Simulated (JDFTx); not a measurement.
# Run report: MoSi2, geometry relaxation (part 2 of 2)

The same run, continued: MoSi2 (3 atoms in the cell); Kohn-Sham DFT of a periodic cell, LDA, SG15-PBE-1.2, no spin polarisation (JDFTx 1.7.0 (patched build)); cutoff 1088.45 eV, 3×3×3 k-mesh, fermi-dirac of 0.05 eV. The structure derives from an entry of the Crystallography Open Database. The settings are looser than a standard set-up, so the numbers are not reference values.

### The program's output, continued
```
LatticeMinimize: Iter:   2  F: -76.437160996630453  |grad|_K:  8.881e-04  alpha:  1.000e+00  linmin: -9.272e-02

-------- Electronic minimization -----------
Will mix electronic density at each iteration.
	FillingsUpdate:  mu: +0.606401303  nElectrons: 22.000000
	FillingsUpdate:  mu: +0.606322537  nElectrons: 22.000000
SCF: Cycle:  0   F: -76.437158866716970   dF: -2.543e-05   |Residual|: 3.172e-03   |deigs|: 1.999e-06
	FillingsUpdate:  mu: +0.606256566  nElectrons: 22.000000
SCF: Cycle:  1   F: -76.437164162038783   dF: -5.295e-06   |Residual|: 1.117e-03   |deigs|: 1.459e-04
	FillingsUpdate:  mu: +0.606363049  nElectrons: 22.000000
[... 4 further cycles ...]
SCF: Cycle:  6   F: -76.437165645813224   dF: -8.178e-10   |Residual|: 8.302e-06   |deigs|: 5.092e-07
	FillingsUpdate:  mu: +0.606327192  nElectrons: 22.000000
SCF: Cycle:  7   F: -76.437165646417114   dF: -6.039e-10   |Residual|: 5.022e-06   |deigs|: 3.998e-07
SCF: Converged (|Delta E|<1.000000e-09 for 2 iters).

Setting wave functions to eigenvectors of Hamiltonian
# Lattice vectors:
R =
[     -3.02934      3.02934      3.02934  ]
[      3.02934     -3.02934      3.02934  ]
[      7.40411      7.40411     -7.40411  ]
unit cell volume = 271.787

# Strain tensor in Cartesian coordinates:
[    0.0019103            0            0  ]
[            0    0.0019103            0  ]
[            0            0  -0.00315871  ]

# Stress tensor in Cartesian coordinates [Eh/a0^3]:
[ -4.60228e-06            0            0  ]
[            0 -4.60228e-06            0  ]
[            0            0    9.416e-06  ]

# Ionic positions in lattice coordinates:
ion Mo  -0.000000000000000  -0.000000000000000  -0.000000000000000 1
ion Si   0.665008439899802   0.665008439899802  -0.000000000000000 1
ion Si   0.334991560100198   0.334991560100198   0.000000000000000 1

# Forces in Cartesian coordinates:
force Mo   0.000000000000000  -0.000000000000000   0.000000000000000 1
force Si   0.000000000000000   0.000000000000000  -0.000073955827289 1
force Si   0.000000000000000   0.000000000000000   0.000073955827289 1

# Energy components:
   Eewald =      -62.7064728851068125
       EH =       15.3130222696367735
     Eloc =      -50.3929676199492178
      Enl =        6.9534633542466509
      Exc =      -10.3417691310144040
       KE =       24.7382470941072903
-------------------------------------
     Etot =      -76.4364769180797197
       TS =        0.0006887283373925
-------------------------------------
        F =      -76.4371656464171139

LatticeMinimize: Iter:   3  F: -76.437165646417114  |grad|_K:  4.916e-04  alpha:  1.000e+00  linmin: -9.188e-01

-------- Electronic minimization -----------
Will mix electronic density at each iteration.
	FillingsUpdate:  mu: +0.606327192  nElectrons: 22.000000
	FillingsUpdate:  mu: +0.606403334  nElectrons: 22.000000
SCF: Cycle:  0   F: -76.437157597090518   dF: -3.405e-05   |Residual|: 3.728e-03   |deigs|: 2.751e-06
	FillingsUpdate:  mu: +0.606270369  nElectrons: 22.000000
SCF: Cycle:  1   F: -76.437164871246537   dF: -7.274e-06   |Residual|: 1.405e-03   |deigs|: 2.191e-04
	FillingsUpdate:  mu: +0.606410847  nElectrons: 22.000000
[... 5 further cycles ...]
SCF: Cycle:  7   F: -76.437167684876471   dF: -4.827e-10   |Residual|: 5.742e-06   |deigs|: 2.653e-07
	FillingsUpdate:  mu: +0.606368520  nElectrons: 22.000000
SCF: Cycle:  8   F: -76.437167685086337   dF: -2.099e-10   |Residual|: 4.247e-06   |deigs|: 4.624e-07
SCF: Converged (|Delta E|<1.000000e-09 for 2 iters).

Setting wave functions to eigenvectors of Hamiltonian
# Lattice vectors:
R =
[     -3.03081      3.03081      3.03081  ]
[      3.03081     -3.03081      3.03081  ]
[      7.39667      7.39667     -7.39667  ]
unit cell volume = 271.777

# Strain tensor in Cartesian coordinates:
[   0.00239657            0            0  ]
[            0   0.00239657            0  ]
[            0            0  -0.00415984  ]

# Stress tensor in Cartesian coordinates [Eh/a0^3]:
[ -2.56081e-07            0            0  ]
[            0 -2.56081e-07            0  ]
[            0            0  5.36446e-08  ]

# Ionic positions in lattice coordinates:
ion Mo  -0.000000000000000  -0.000000000000000  -0.000000000000000 1
ion Si   0.664972479627941   0.664972479627941  -0.000000000000000 1
ion Si   0.335027520372059   0.335027520372059   0.000000000000000 1

# Forces in Cartesian coordinates:
force Mo  -0.000000000000000   0.000000000000000   0.000000000000000 1
force Si   0.000000000000000   0.000000000000000  -0.000083020469493 1
force Si  -0.000000000000000  -0.000000000000000   0.000083020469493 1

# Energy components:
   Eewald =      -62.7106095671706782
       EH =       15.3098622703199787
     Eloc =      -50.3859962377032460
      Enl =        6.9530536832332990
      Exc =      -10.3420636688952552
       KE =       24.7392571053700969
-------------------------------------
     Etot =      -76.4364964148458057
       TS =        0.0006712702405330
-------------------------------------
        F =      -76.4371676850863366

LatticeMinimize: Iter:   4  F: -76.437167685086337  |grad|_K:  1.184e-04  alpha:  1.000e+00  linmin: -7.749e-01

-------- Electronic minimization -----------
Will mix electronic density at each iteration.
	FillingsUpdate:  mu: +0.606368520  nElectrons: 22.000000
	FillingsUpdate:  mu: +0.606279512  nElectrons: 22.000000
SCF: Cycle:  0   F: -76.437166118911108   dF: +8.431e-07   |Residual|: 6.496e-04   |deigs|: 6.046e-08
	FillingsUpdate:  mu: +0.606379779  nElectrons: 22.000000
SCF: Cycle:  1   F: -76.437167227242782   dF: -1.108e-06   |Residual|: 5.083e-04   |deigs|: 1.467e-04
	FillingsUpdate:  mu: +0.606342207  nElectrons: 22.000000
[... 3 further cycles ...]
SCF: Cycle:  5   F: -76.437167733013666   dF: -1.432e-10   |Residual|: 6.034e-06   |deigs|: 2.505e-06
	FillingsUpdate:  mu: +0.606344442  nElectrons: 22.000000
SCF: Cycle:  6   F: -76.437167733162724   dF: -1.491e-10   |Residual|: 1.324e-06   |deigs|: 8.481e-07
SCF: Converged (|Delta E|<1.000000e-09 for 2 iters).

Setting wave functions to eigenvectors of Hamiltonian
# Lattice vectors:
R =
[     -3.03095      3.03095      3.03095  ]
[      3.03095     -3.03095      3.03095  ]
[      7.39631      7.39631     -7.39631  ]
unit cell volume = 271.789

# Strain tensor in Cartesian coordinates:
[   0.00244326            0            0  ]
[            0   0.00244326            0  ]
[            0            0  -0.00420812  ]

# Stress tensor in Cartesian coordinates [Eh/a0^3]:
[  1.57777e-07            0            0  ]
[            0  1.57777e-07            0  ]
[            0            0    2.425e-09  ]

# Ionic positions in lattice coordinates:
ion Mo  -0.000000000000000  -0.000000000000000  -0.000000000000000 1
ion Si   0.664932693120014   0.664932693120014  -0.000000000000000 1
ion Si   0.335067306879986   0.335067306879986   0.000000000000000 1

# Forces in Cartesian coordinates:
force Mo   0.000000000000000  -0.000000000000000  -0.000000000000000 1
force Si  -0.000000000000000  -0.000000000000000   0.000003732742068 1
force Si   0.000000000000000  -0.000000000000000  -0.000003732742068 1

# Energy components:
   Eewald =      -62.7090476677195738
       EH =       15.3109596883902608
     Eloc =      -50.3885922835072790
      Enl =        6.9529388843312496
      Exc =      -10.3420577183940594
       KE =       24.7392994781335247
-------------------------------------
     Etot =      -76.4364996187658789
       TS =        0.0006681143968504
-------------------------------------
        F =      -76.4371677331627239

LatticeMinimize: Iter:   5  F: -76.437167733162724  |grad|_K:  1.075e-05  alpha:  1.000e+00  linmin:  1.641e-01

-------- Electronic minimization -----------
Will mix electronic density at each iteration.
	FillingsUpdate:  mu: +0.606344442  nElectrons: 22.000000
	FillingsUpdate:  mu: +0.606361566  nElectrons: 22.000000
SCF: Cycle:  0   F: -76.437167725589561   dF: +3.143e-09   |Residual|: 4.424e-05   |deigs|: 2.327e-10
	FillingsUpdate:  mu: +0.606354591  nElectrons: 22.000000
SCF: Cycle:  1   F: -76.437167731969865   dF: -6.380e-09   |Residual|: 4.015e-05   |deigs|: 1.135e-05
	FillingsUpdate:  mu: +0.606356130  nElectrons: 22.000000
[... 2 further cycles ...]
SCF: Cycle:  4   F: -76.437167733719477   dF: -3.851e-10   |Residual|: 2.769e-06   |deigs|: 3.381e-06
	FillingsUpdate:  mu: +0.606355518  nElectrons: 22.000000
SCF: Cycle:  5   F: -76.437167733731016   dF: -1.154e-11   |Residual|: 9.897e-07   |deigs|: 3.245e-07
SCF: Converged (|Delta E|<1.000000e-09 for 2 iters).

Setting wave functions to eigenvectors of Hamiltonian
# Lattice vectors:
R =
[     -3.03092      3.03092      3.03092  ]
[      3.03092     -3.03092      3.03092  ]
[      7.39633      7.39633     -7.39633  ]
unit cell volume = 271.785

# Strain tensor in Cartesian coordinates:
[   0.00243477            0            0  ]
[            0   0.00243477            0  ]
[            0            0  -0.00420625  ]

# Stress tensor in Cartesian coordinates [Eh/a0^3]:
[ -9.01867e-09            0            0  ]
[            0 -9.01867e-09            0  ]
[            0            0 -6.14086e-08  ]

# Ionic positions in lattice coordinates:
ion Mo  -0.000000000000000  -0.000000000000000  -0.000000000000000 1
ion Si   0.664934273603091   0.664934273603091  -0.000000000000000 1
ion Si   0.335065726396909   0.335065726396909   0.000000000000000 1

# Forces in Cartesian coordinates:
force Mo   0.000000000000000   0.000000000000000   0.000000000000000 1
force Si  -0.000000000000000   0.000000000000000   0.000002107333484 1
force Si   0.000000000000000   0.000000000000000  -0.000002107333484 1

# Energy components:
   Eewald =      -62.7093688106321636
       EH =       15.3108422800841861
     Eloc =      -50.3881935667369447
      Enl =        6.9529514134455255
      Exc =      -10.3420761355256019
       KE =       24.7393453684499036
-------------------------------------
     Etot =      -76.4364994509150932
       TS =        0.0006682828159207
-------------------------------------
        F =      -76.4371677337310160

LatticeMinimize: Iter:   6  F: -76.437167733731016  |grad|_K:  3.976e-06  alpha:  1.000e+00  linmin: -1.450e-01
LatticeMinimize: Converged (|Delta F|<1.000000e-06 for 2 iters).

Dumping 'run.eigStats' ...
	eMin: -1.634444 at state 0 ( [ +0.000000 +0.000000 +0.000000 ] spin 0 )
	HOMO: +0.606294 at state 4 ( [ +0.333333 +0.333333 -0.333333 ] spin 0 )
	mu  : +0.606356
	LUMO: +0.609757 at state 3 ( [ +0.000000 +0.333333 +0.333333 ] spin 0 )
	eMax: +0.864030 at state 4 ( [ +0.333333 +0.333333 -0.333333 ] spin 0 )
	HOMO-LUMO gap: +0.003463
	Optical gap  : +0.015331 at state 4 ( [ +0.333333 +0.333333 -0.333333 ] spin 0 )
Done!
```

### Trajectory as extended XYZ (Å, eV, eV/Å), 7 frames, from step=0 to step=6
```
3
Lattice="-1.6000 1.6000 3.9305 1.6000 -1.6000 3.9305 1.6000 1.6000 -3.9305" Properties=species:S:1:pos:R:3:forces:R:3 step=0 energy=-2079.95709
Mo    0.0000    0.0000    0.0000    0.0000   0.0000   0.0000
Si    0.0000    0.0000    5.2433    0.0000   0.0000  -0.2160
Si    0.0000    0.0000    2.6177    0.0000   0.0000   0.2160
3
Lattice="-1.6002 1.6002 3.9299 1.6002 -1.6002 3.9299 1.6002 1.6002 -3.9299" Properties=species:S:1:pos:R:3:forces:R:3 step=1 energy=-2079.95803
Mo    0.0000    0.0000    0.0000    0.0000   0.0000   0.0000
Si    0.0000    0.0000    5.2403    0.0000   0.0000  -0.1847
Si    0.0000    0.0000    2.6195    0.0000   0.0000   0.1847
3
Lattice="-1.6023 1.6023 3.9213 1.6023 -1.6023 3.9213 1.6023 1.6023 -3.9213" Properties=species:S:1:pos:R:3:forces:R:3 step=2 energy=-2079.96111
Mo    0.0000    0.0000    0.0000    0.0000   0.0000   0.0000
Si    0.0000    0.0000    5.2155    0.0000   0.0000  -0.0023
Si    0.0000    0.0000    2.6270    0.0000   0.0000   0.0023
3
Lattice="-1.6031 1.6031 3.9181 1.6031 -1.6031 3.9181 1.6031 1.6031 -3.9181" Properties=species:S:1:pos:R:3:forces:R:3 step=3 energy=-2079.96124
Mo    0.0000    0.0000    0.0000    0.0000   0.0000   0.0000
Si    0.0000    0.0000    5.2111    0.0000   0.0000  -0.0038
Si    0.0000    0.0000    2.6251    0.0000   0.0000   0.0038
3
Lattice="-1.6038 1.6038 3.9141 1.6038 -1.6038 3.9141 1.6038 1.6038 -3.9141" Properties=species:S:1:pos:R:3:forces:R:3 step=4 energy=-2079.96129
Mo    0.0000    0.0000    0.0000    0.0000   0.0000   0.0000
Si    0.0000    0.0000    5.2056    0.0000   0.0000  -0.0043
Si    0.0000    0.0000    2.6227    0.0000   0.0000   0.0043
3
Lattice="-1.6039 1.6039 3.9140 1.6039 -1.6039 3.9140 1.6039 1.6039 -3.9140" Properties=species:S:1:pos:R:3:forces:R:3 step=5 energy=-2079.96129
Mo    0.0000    0.0000    0.0000    0.0000   0.0000   0.0000
Si    0.0000    0.0000    5.2050    0.0000   0.0000   0.0002
Si    0.0000    0.0000    2.6229    0.0000   0.0000  -0.0002
3
Lattice="-1.6039 1.6039 3.9140 1.6039 -1.6039 3.9140 1.6039 1.6039 -3.9140" Properties=species:S:1:pos:R:3:forces:R:3 step=6 energy=-2079.96129
Mo    0.0000    0.0000    0.0000    0.0000   0.0000   0.0000
Si    0.0000    0.0000    5.2051    0.0000   0.0000   0.0001
Si    0.0000    0.0000    2.6229    0.0000   0.0000  -0.0001
```

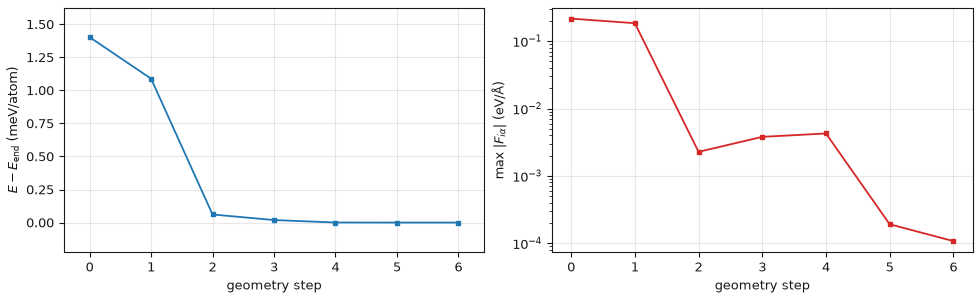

*Progress of the relaxation, step by step (steps are counted from 0).*

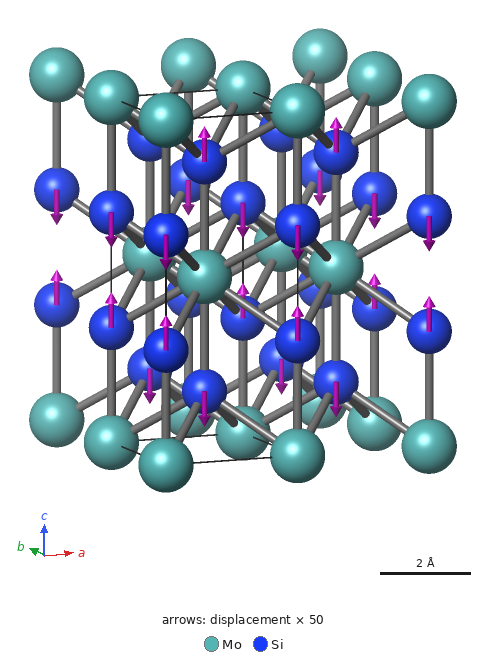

*The starting structure with the displacements (without the part carried along by the change of the cell) as pink arrows, magnified 50 times (ball-and-stick view of the cell 2 times as large as that of the calculation, set on its symmetry axes, repeated 2 × 2 × 1, seen slightly off an axis).*

The largest moves relative to the cell, 0.016 Å, are those of Si2 and Si3. Mo stays in place. The drawn cell changes as follows: a = b 3.200 → 3.208 Å (+0.2 %), c 7.861 → 7.828 Å (−0.4 %); the volume changes by +0.1 %. Among the contacts that change: Mo1–Si2 2.616 → 2.610 Å. The space group stays I4/mmm (No. 139). Over 6 geometry steps the energy falls by 1.4 meV per atom. The largest force component goes from 0.22 to 0.00011 eV/Å. (Atoms are counted from 1 in the order of the input.)

The run was set up as follows.

### Input
```
lattice \
   -1.6000000000     1.6000000000     1.6000000000 \
    1.6000000000    -1.6000000000     1.6000000000 \
    3.9305000000     3.9305000000    -3.9305000000
latt-scale 1.889726124626 1.889726124626 1.889726124626
coords-type Lattice
ion Mo     0.0000000000     0.0000000000     0.0000000000 1
ion Si     0.6670000000     0.6670000000     0.0000000000 1
ion Si     0.3330000000     0.3330000000     0.0000000000 1

ion-species pseudo/Mo.upf
ion-species pseudo/Si.upf
elec-cutoff 40 320
elec-ex-corr lda-PW
kpoint-folding 3 3 3
elec-smearing Fermi 0.0018374661
elec-n-bands 17
electronic-SCF nIterations 100 energyDiffThreshold 1e-09
electronic-minimize nIterations 30 energyDiffThreshold 1e-7
forces-output-coords Cartesian
lattice-minimize nIterations 40 energyDiffThreshold 1e-6

dump-name run.$VAR
dump End Ecomponents EigStats BandEigs Kpoints Forces Stress
```

Launched with:
```bash
jdftx -c 1 -i Si2Mo.in -o Si2Mo.out
```

### Results in brief

```json
{"quantity": "outcome", "value": "converged"}
{"quantity": "space group (tolerance 0.01 Å)", "value": "I4/mmm (139)"}
{"quantity": "electrons treated", "value": "22"}
{"quantity": "free energy", "value": "−2079.9613 eV"}
{"quantity": "Fermi energy", "value": "16.500 eV"}
{"quantity": "gap on the k-point mesh", "value": "0.09 eV"}
{"quantity": "pressure", "value": "0.00 GPa"}
{"quantity": "final volume", "value": "40.27 Å³"}
{"quantity": "largest force (length of the vector) at the end", "value": "under 0.001 eV/Å"}
{"quantity": "final cell", "value": "a = 4.524 Å, b = 4.524 Å, c = 4.524 Å, α = 138.47°, β = 138.47°, γ = 60.19°"}
{"quantity": "hardware", "value": "1 thread of Intel Xeon (Granite Rapids), 32 GiB of memory available, shared host"}
```

Settings chosen away from the usual ones: functional set to LDA. The settings depart from the standard set-up of this series, which can bear on the numbers. Notes on the run: WARNING: this pseudopotential is for another kind of functional than that of the calculation, 'lda-PW'. Points of doubt noted for this run: coarse mesh. So coarse a mesh can miss the band edges, so the true gap of this method can be much smaller, or zero.
